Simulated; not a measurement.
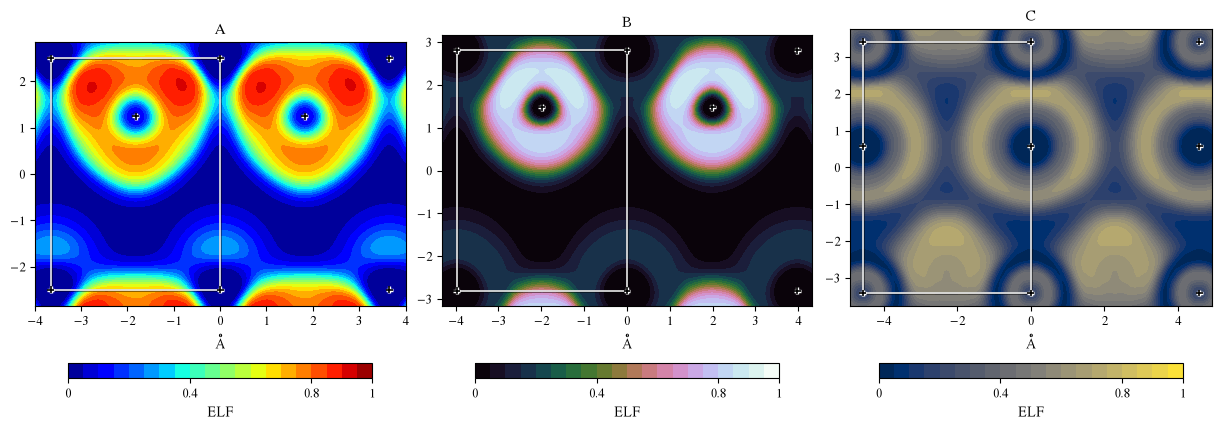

The ELF of 3 systems, each on a plane through atoms (crosses mark nuclei in the plane).

Theory: DFT, PBE, plane waves, PAW.

System 1: Zn$_{2}$SeS, the (010) plane of the conventional cell. Space group P-4m2; a structure from a database of computed crystals, not necessarily the ambient phase; started from the database structure prototype, which need not be the ambient phase; changed on purpose from its base cell (hydrostatic strain +1.8%).

```xyz
4
Lattice="3.9791 0.0000 0.0000 0.0000 3.9791 0.0000 0.0000 0.0000 5.6215" Properties=species:S:1:pos:R:3 pbc="T T T"
Zn    1.9895    0.0000    4.2861
Zn    0.0000    1.9895    1.3354
Se    0.0000    0.0000    2.8108
S     1.9895    1.9895    0.0000
```

System 2: Mg$_{3}$Sb$_{2}$, the (010) plane of the conventional cell. Space group P-3m1; started from the measured structure prototype, which need not be the ambient phase; changed on purpose from its base cell (uniaxial z strain -5.8%); computed pressure about 4 GPa in this cell.

```cif
data_structure
_symmetry_space_group_name_H-M 'P 1'
_symmetry_Int_Tables_number 1
_cell_length_a 4.5697
_cell_length_b 4.5697
_cell_length_c 6.8237
_cell_angle_alpha 90.000
_cell_angle_beta 90.000
_cell_angle_gamma 120.000
_cell_volume 123.40
loop_
_atom_site_label
_atom_site_type_symbol
_atom_site_fract_x
_atom_site_fract_y
_atom_site_fract_z
_atom_site_occupancy
Mg1 Mg 0.33333 0.66667 0.64007 1
Mg2 Mg 0.66667 0.33333 0.35993 1
Mg3 Mg 0.00000 0.00000 0.00000 1
Sb1 Sb 0.33333 0.66667 0.22472 1
Sb2 Sb 0.66667 0.33333 0.77528 1
```

System 3: BeSe, the (010) plane of the conventional cell. Space group I-4m2; started from the measured structure prototype, which need not be the ambient phase; changed on purpose from its base cell (uniaxial y strain -3.4%); computed pressure about 4 GPa in this cell.

```
Be Se
1.0
     2.58104    0.00000    2.58104
    -2.58104    0.00000    2.58104
     0.00000   -4.98914    0.00000
Be Se
2 2
Direct
  0.00000 0.00000 0.00000
  0.50000 0.50000 0.50000
  0.50000 0.00000 0.75000
  0.00000 0.50000 0.25000
```

Match each panel to its system.

Panel A is system 3, BeSe: the plane holds Be and Se. Be–Se (2.21 Å): the ELF peaks at about 0.90 between the atoms, as expected for a polar covalent bond. Panel B is system 1, Zn$_{2}$SeS: the plane holds Zn and S. Zn–S (2.40 Å): the ELF peaks at about 0.90 in the valence shell of S, 0.8 Å from its nucleus, and is about 0.55 at the midpoint. Panel C is system 2, Mg$_{3}$Sb$_{2}$: the plane holds Mg and Sb.

Time and hardware: 3 timed runs behind this (PBE single point; inputs of 2 to 5 atoms) needed 1 to 4.2 s of wall time each, on 4 threads of Arm Neoverse V1 or Arm Neoverse V2. Launch command: `dft run input.yaml --threads 4 --pin off --max-ram 4608MiB --backend cpu --events-out ev --progress --plain --runs-dir out`. The hosts were shared with other jobs. The program was a development build.
